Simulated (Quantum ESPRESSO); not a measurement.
Ni$_{3}$Si: single-point calculation (part 1 of 3)

System: Ni$_{3}$Si (4 atoms in the cell).
Method: Kohn-Sham DFT of a periodic cell, LDA, GBRV 1.5 LDA, spin-polarised (Quantum ESPRESSO 7.5).

The structure derives from an entry of the Crystallography Open Database. The volume is scaled by 0.98.

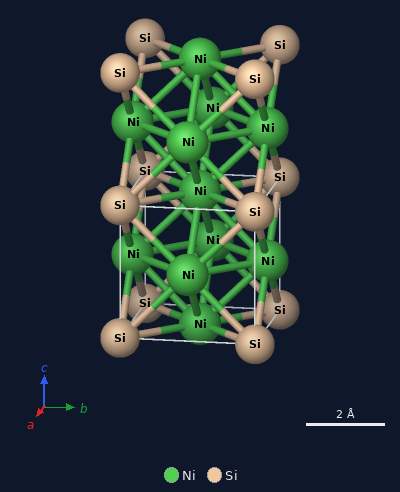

The structure (ball-and-stick view of the cell of the calculation, repeated 1 × 1 × 2, seen slightly off an axis). An atom can appear more than once, as a periodic image.

Summary

- outcome: converged
- space group (tolerance 0.01 Å): Pm-3m (221)
- electrons treated: 58
- free energy: −14141.4265 eV
- Fermi energy: 16.660 eV
- gap on the k-point mesh: none (metallic)
- net moment of the cell: 0.00 μB
- integrated absolute moment: 0.00 μB
- pressure: −16.73 GPa
- largest force (length of the vector): under 0.001 eV/Å
- hardware: 2 threads of Arm Neoverse V1, 24 GiB of memory available, shared host
- wall time: 75 s (CPU time 2.5 min)
- peak memory: 0.3 GiB

Notes

The cell is under a tension of 16.7 GPa at this level, so it is not at its volume of zero pressure.

The input
```
&CONTROL
  calculation = 'scf'
  prefix = 'pwscf'
  outdir = './tmp'
  pseudo_dir = './pseudo'
  tprnfor = .true.
  tstress = .true.
  disk_io = 'nowf'
/
&SYSTEM
  ibrav = 0
  nat = 4
  ntyp = 2
  ecutwfc = 45
  ecutrho = 360
  nbnd = 42
  occupations = 'smearing'
  smearing = 'fd'
  degauss = 0.00367493
  nspin = 2
  starting_magnetization(1) = 0.0556
  starting_magnetization(2) = 0
/
&ELECTRONS
  conv_thr = 8d-10
  electron_maxstep = 120
  mixing_beta = 0.3
/
ATOMIC_SPECIES
Ni    58.6934 ni_lda_v1.4.uspp.F.UPF
Si    28.0850 si_lda_v1.uspp.F.UPF
CELL_PARAMETERS angstrom
   3.5182274716    0.0000000000    0.0000000000
   0.0000000000    3.5182274716    0.0000000000
   0.0000000000    0.0000000000    3.5182274716
ATOMIC_POSITIONS crystal
Ni     0.5000000000    0.5000000000    0.0000000000
Ni     0.5000000000    0.0000000000    0.5000000000
Ni     0.0000000000    0.5000000000    0.5000000000
Si     0.0000000000    0.0000000000    0.0000000000
K_POINTS automatic
8 8 8 0 0 0
```

Launch command:
```bash
OMP_NUM_THREADS=1 mpirun -n 2 pw.x -nk 2 -in pw.in > pw.out
```

Log
```
This program is part of the open-source Quantum ESPRESSO suite
     for quantum simulation of materials; please cite
         "P. Giannozzi et al., J. Phys.:Condens. Matter 21 395502 (2009);
         "P. Giannozzi et al., J. Phys.:Condens. Matter 29 465901 (2017);
         "P. Giannozzi et al., J. Chem. Phys. 152 154105 (2020);
          URL
     in publications or presentations arising from this work. More details at

     Message from routine setup:
     using ibrav=0 with symmetry is DISCOURAGED, use correct ibrav instead

     K-points division:     npool     =       2
     Subspace diagonalization in iterative solution of the eigenvalue problem:
     a serial algorithm will be used

     G-vector sticks info
     --------------------
     sticks:   dense  smooth     PW     G-vecs:    dense   smooth      PW
     Sum        1265     633    193                33881    11981    2103

     Using Slab Decomposition

     bravais-lattice index     =            0
     lattice parameter (alat)  =       6.6485  a.u.
     unit-cell volume          =     293.8789 (a.u.)^3
     number of atoms/cell      =            4
     number of atomic types    =            2
     number of electrons       =        58.00
     number of Kohn-Sham states=           42
     kinetic-energy cutoff     =      45.0000  Ry
     charge density cutoff     =     360.0000  Ry
     scf convergence threshold =      8.0E-10
     mixing beta               =       0.3000
     number of iterations used =            8  plain     mixing
     Exchange-correlation= SLA  PZ   NOGX NOGC
                           (   1   1   0   0   0   0   0)

     celldm(1)=   6.648486  celldm(2)=   0.000000  celldm(3)=   0.000000
     celldm(4)=   0.000000  celldm(5)=   0.000000  celldm(6)=   0.000000

     crystal axes: (cart. coord. in units of alat)
               a(1) = (   1.000000   0.000000   0.000000 )
               a(2) = (   0.000000   1.000000   0.000000 )
               a(3) = (   0.000000   0.000000   1.000000 )

     reciprocal axes: (cart. coord. in units 2 pi/alat)
               b(1) = (  1.000000  0.000000  0.000000 )
               b(2) = (  0.000000  1.000000  0.000000 )
               b(3) = (  0.000000  0.000000  1.000000 )

     PseudoPot. # 1 for Ni read from file:
     ni_lda_v1.4.uspp.F.UPF
     Pseudo is Ultrasoft + core correction, Zval = 18.0
     Generated by new atomic code, or converted to UPF format
     Using radial grid of  865 points,  6 beta functions with:
                l(1) =   0
                l(2) =   0
                l(3) =   1
                l(4) =   1
                l(5) =   2
                l(6) =   2
     Q(r) pseudized with 10 coefficients,  rinner =    0.980   0.980   0.980
                                                       0.980   0.980

     PseudoPot. # 2 for Si read from file:
     si_lda_v1.uspp.F.UPF
     Pseudo is Ultrasoft + core correction, Zval =  4.0
     Generated by new atomic code, or converted to UPF format
     Using radial grid of  899 points,  6 beta functions with:
                l(1) =   0
                l(2) =   0
                l(3) =   1
                l(4) =   1
                l(5) =   2
                l(6) =   2
     Q(r) pseudized with  8 coefficients,  rinner =    0.900   0.900   0.900
                                                       0.900   0.900

     atomic species   valence    mass     pseudopotential
     Ni               18.00    58.69340     Ni( 1.00)
     Si                4.00    28.08500     Si( 1.00)

     Starting magnetic structure
     atomic species   magnetization
     Ni              0.056
     Si              0.000

     48 Sym. Ops., with inversion, found

   Cartesian axes

     site n.     atom                  positions (alat units)
         1        Ni     tau(   1) = (   0.5000000   0.5000000   0.0000000  )
         2        Ni     tau(   2) = (   0.5000000   0.0000000   0.5000000  )
         3        Ni     tau(   3) = (   0.0000000   0.5000000   0.5000000  )
         4        Si     tau(   4) = (   0.0000000   0.0000000   0.0000000  )

     number of k points=    35  Fermi-Dirac smearing, width (Ry)=  0.0037
                       cart. coord. in units 2pi/alat
        k(    1) = (   0.0000000   0.0000000   0.0000000), wk =   0.0019531
        k(    2) = (   0.0000000   0.0000000   0.1250000), wk =   0.0117188
        k(    3) = (   0.0000000   0.0000000   0.2500000), wk =   0.0117188
        k(    4) = (   0.0000000   0.0000000   0.3750000), wk =   0.0117188
        k(    5) = (   0.0000000   0.0000000  -0.5000000), wk =   0.0058594
        k(    6) = (   0.0000000   0.1250000   0.1250000), wk =   0.0234375
        k(    7) = (   0.0000000   0.1250000   0.2500000), wk =   0.0468750
        k(    8) = (   0.0000000   0.1250000   0.3750000), wk =   0.0468750
        k(    9) = (   0.0000000   0.1250000  -0.5000000), wk =   0.0234375
        k(   10) = (   0.0000000   0.2500000   0.2500000), wk =   0.0234375
        k(   11) = (   0.0000000   0.2500000   0.3750000), wk =   0.0468750
        k(   12) = (   0.0000000   0.2500000  -0.5000000), wk =   0.0234375
        k(   13) = (   0.0000000   0.3750000   0.3750000), wk =   0.0234375
        k(   14) = (   0.0000000   0.3750000  -0.5000000), wk =   0.0234375
        k(   15) = (   0.0000000  -0.5000000  -0.5000000), wk =   0.0058594
        k(   16) = (   0.1250000   0.1250000   0.1250000), wk =   0.0156250
        k(   17) = (   0.1250000   0.1250000   0.2500000), wk =   0.0468750
        k(   18) = (   0.1250000   0.1250000   0.3750000), wk =   0.0468750
        k(   19) = (   0.1250000   0.1250000  -0.5000000), wk =   0.0234375
        k(   20) = (   0.1250000   0.2500000   0.2500000), wk =   0.0468750
        k(   21) = (   0.1250000   0.2500000   0.3750000), wk =   0.0937500
        k(   22) = (   0.1250000   0.2500000  -0.5000000), wk =   0.0468750
        k(   23) = (   0.1250000   0.3750000   0.3750000), wk =   0.0468750
        k(   24) = (   0.1250000   0.3750000  -0.5000000), wk =   0.0468750
        k(   25) = (   0.1250000  -0.5000000  -0.5000000), wk =   0.0117188
        k(   26) = (   0.2500000   0.2500000   0.2500000), wk =   0.0156250
        k(   27) = (   0.2500000   0.2500000   0.3750000), wk =   0.0468750
        k(   28) = (   0.2500000   0.2500000  -0.5000000), wk =   0.0234375
        k(   29) = (   0.2500000   0.3750000   0.3750000), wk =   0.0468750
        k(   30) = (   0.2500000   0.3750000  -0.5000000), wk =   0.0468750
        k(   31) = (   0.2500000  -0.5000000  -0.5000000), wk =   0.0117188
        k(   32) = (   0.3750000   0.3750000   0.3750000), wk =   0.0156250
        k(   33) = (   0.3750000   0.3750000  -0.5000000), wk =   0.0234375
        k(   34) = (   0.3750000  -0.5000000  -0.5000000), wk =   0.0117188
        k(   35) = (  -0.5000000  -0.5000000  -0.5000000), wk =   0.0019531

     Dense  grid:    33881 G-vectors     FFT dimensions: (  45,  45,  45)

     Smooth grid:    11981 G-vectors     FFT dimensions: (  30,  30,  30)

     Check: negative core charge=   -0.000006
     Generating pointlists ...
     new r_m :   0.2917 (alat units)  1.9392 (a.u.) for type    1
     new r_m :   0.2917 (alat units)  1.9392 (a.u.) for type    2

     Initial potential from superposition of free atoms

     starting charge      51.9994, renormalised to      58.0000
     Starting wfcs are   43 randomized atomic wfcs

     Self-consistent Calculation

     iteration #  1     ecut=    45.00 Ry     beta= 0.30
     Davidson diagonalization with overlap
     ethr =  1.00E-02,  avg # of iterations =  6.0

     total energy              =   -1002.44361421 Ry
     estimated scf accuracy    <     137.41124895 Ry

     total magnetization       =     0.25 Bohr mag/cell
     absolute magnetization    =     0.34 Bohr mag/cell

     iteration #  2     ecut=    45.00 Ry     beta= 0.30
     Davidson diagonalization with overlap
     ethr =  1.00E-02,  avg # of iterations =  3.0

     total energy              =   -1037.50177938 Ry
     estimated scf accuracy    <      26.32607982 Ry

     total magnetization       =     0.09 Bohr mag/cell
     absolute magnetization    =     0.16 Bohr mag/cell

     iteration #  3     ecut=    45.00 Ry     beta= 0.30
     Davidson diagonalization with overlap
     ethr =  1.00E-02,  avg # of iterations =  2.0

     total energy              =   -1039.83685170 Ry
     estimated scf accuracy    <       1.93830591 Ry

     total magnetization       =     0.13 Bohr mag/cell
     absolute magnetization    =     0.45 Bohr mag/cell

     iteration #  4     ecut=    45.00 Ry     beta= 0.30
     Davidson diagonalization with overlap
     ethr =  3.34E-03,  avg # of iterations =  1.0

     total energy              =   -1039.41692374 Ry
     estimated scf accuracy    <       1.54869098 Ry

     total magnetization       =     0.13 Bohr mag/cell
     absolute magnetization    =     0.45 Bohr mag/cell

     iteration #  5     ecut=    45.00 Ry     beta= 0.30
     Davidson diagonalization with overlap
     ethr =  2.67E-03,  avg # of iterations =  2.2

     total energy              =   -1038.64413100 Ry
     estimated scf accuracy    <       2.15677420 Ry

     total magnetization       =     0.05 Bohr mag/cell
     absolute magnetization    =     0.24 Bohr mag/cell

     iteration #  6     ecut=    45.00 Ry     beta= 0.30
     Davidson diagonalization with overlap
     ethr =  2.67E-03,  avg # of iterations =  2.2

     total energy              =   -1039.48267300 Ry
     estimated scf accuracy    <       1.88785507 Ry

     total magnetization       =     0.41 Bohr mag/cell
     absolute magnetization    =     0.54 Bohr mag/cell

     iteration #  7     ecut=    45.00 Ry     beta= 0.30
     Davidson diagonalization with overlap
     ethr =  2.67E-03,  avg # of iterations =  1.0

     total energy              =   -1039.23673774 Ry
     estimated scf accuracy    <       0.88004763 Ry

     total magnetization       =     0.25 Bohr mag/cell
     absolute magnetization    =     0.38 Bohr mag/cell

     iteration #  8     ecut=    45.00 Ry     beta= 0.30
     Davidson diagonalization with overlap
     ethr =  1.52E-03,  avg # of iterations =  2.0

     total energy              =   -1039.37159905 Ry
     estimated scf accuracy    <       0.01477691 Ry

     total magnetization       =     0.08 Bohr mag/cell
     absolute magnetization    =     0.15 Bohr mag/cell

     iteration #  9     ecut=    45.00 Ry     beta= 0.30
     Davidson diagonalization with overlap
     ethr =  2.55E-05,  avg # of iterations =  2.5

     total energy              =   -1039.37513789 Ry
     estimated scf accuracy    <       0.00106730 Ry

     total magnetization       =     0.10 Bohr mag/cell
     absolute magnetization    =     0.17 Bohr mag/cell

     iteration # 10     ecut=    45.00 Ry     beta= 0.30
     Davidson diagonalization with overlap
     ethr =  1.84E-06,  avg # of iterations =  3.1

     total energy              =   -1039.37521239 Ry
     estimated scf accuracy    <       0.00469358 Ry

     total magnetization       =     0.06 Bohr mag/cell
     absolute magnetization    =     0.11 Bohr mag/cell

     iteration # 11     ecut=    45.00 Ry     beta= 0.30
     Davidson diagonalization with overlap
     ethr =  1.84E-06,  avg # of iterations =  2.0

     total energy              =   -1039.37563664 Ry
     estimated scf accuracy    <       0.00018219 Ry

     total magnetization       =     0.05 Bohr mag/cell
     absolute magnetization    =     0.09 Bohr mag/cell

     iteration # 12     ecut=    45.00 Ry     beta= 0.30
     Davidson diagonalization with overlap
     ethr =  3.14E-07,  avg # of iterations =  1.6

     total energy              =   -1039.37562307 Ry
     estimated scf accuracy    <       0.00016334 Ry

     total magnetization       =     0.04 Bohr mag/cell
     absolute magnetization    =     0.07 Bohr mag/cell

     iteration # 13     ecut=    45.00 Ry     beta= 0.30
     Davidson diagonalization with overlap
     ethr =  2.82E-07,  avg # of iterations =  1.5

     total energy              =   -1039.37567802 Ry
     estimated scf accuracy    <       0.00001283 Ry

     total magnetization       =     0.01 Bohr mag/cell
     absolute magnetization    =     0.02 Bohr mag/cell

     iteration # 14     ecut=    45.00 Ry     beta= 0.30
     Davidson diagonalization with overlap
     ethr =  2.21E-08,  avg # of iterations =  1.6

     total energy              =   -1039.37568023 Ry
     estimated scf accuracy    <       0.00000096 Ry

     total magnetization       =     0.00 Bohr mag/cell
     absolute magnetization    =     0.01 Bohr mag/cell

     iteration # 15     ecut=    45.00 Ry     beta= 0.30
     Davidson diagonalization with overlap
     ethr =  1.66E-09,  avg # of iterations =  2.8

     total energy              =   -1039.37568037 Ry
     estimated scf accuracy    <       0.00000068 Ry

     total magnetization       =    -0.00 Bohr mag/cell
     absolute magnetization    =     0.00 Bohr mag/cell

     iteration # 16     ecut=    45.00 Ry     beta= 0.30
     Davidson diagonalization with overlap
     ethr =  1.17E-09,  avg # of iterations =  2.0

     total energy              =   -1039.37568051 Ry
     estimated scf accuracy    <       0.00000005 Ry

     total magnetization       =     0.00 Bohr mag/cell
     absolute magnetization    =     0.00 Bohr mag/cell

     iteration # 17     ecut=    45.00 Ry     beta= 0.30
     Davidson diagonalization with overlap
     ethr =  8.78E-11,  avg # of iterations =  1.7

     total energy              =   -1039.37568052 Ry
     estimated scf accuracy    <          2.7E-09 Ry

     total magnetization       =     0.00 Bohr mag/cell
     absolute magnetization    =     0.00 Bohr mag/cell

     iteration # 18     ecut=    45.00 Ry     beta= 0.30
     Davidson diagonalization with overlap
     ethr =  4.67E-12,  avg # of iterations =  3.0

     total energy              =   -1039.37568052 Ry
     estimated scf accuracy    <          1.5E-09 Ry

     total magnetization       =    -0.00 Bohr mag/cell
     absolute magnetization    =     0.00 Bohr mag/cell

     iteration # 19     ecut=    45.00 Ry     beta= 0.30
     Davidson diagonalization with overlap
     ethr =  2.52E-12,  avg # of iterations =  1.6

     Magnetic moment per site  (integrated on atomic sphere of radius R)
     atom   1 (R=0.292)  charge= 16.7998  magn= -0.0000
     atom   2 (R=0.292)  charge= 16.7998  magn= -0.0000
     atom   3 (R=0.292)  charge= 16.7998  magn= -0.0000
     atom   4 (R=0.292)  charge=  2.0865  magn=  0.0000

     End of self-consistent calculation

 ------ SPIN UP ------------

          k = 0.0000 0.0000 0.0000 (  1503 PWs)   bands (ev):

   -85.7076 -85.6719 -85.6719 -46.6133 -46.6133 -46.6133 -46.5578 -46.5578
   -46.5578 -46.3963 -46.3963 -46.3963   4.8036  11.7937  12.6326  12.6326
    13.1292  13.1292  13.1292  15.1173  15.1173  15.1173  15.7914  15.7914
    15.7914  16.0464  16.0464  16.3754  16.6852  16.6852  16.6852  21.2974
    22.9464  22.9464  27.0135  27.0135  27.0135  30.5200  30.5200  30.5200
    30.5851  30.5851

          k = 0.0000 0.0000 0.1250 (  1474 PWs)   bands (ev):

   -85.7064 -85.6731 -85.6719 -46.6105 -46.6105 -46.6095 -46.5587 -46.5587
   -46.5581 -46.4007 -46.3982 -46.3982   4.9857  11.8035  12.3910  12.7610
    13.1155  13.1155  13.1809  14.8162  14.8162  15.0604  15.2983  15.8884
    15.8884  16.0378  16.0489  16.3003  16.6855  17.0521  17.0521  21.6383
    22.9166  23.5413  26.4292  26.4292  26.6310  29.2979  29.2979  29.7366
    30.5589  32.8591

          k = 0.0000 0.0000 0.2500 (  1482 PWs)   bands (ev):
```
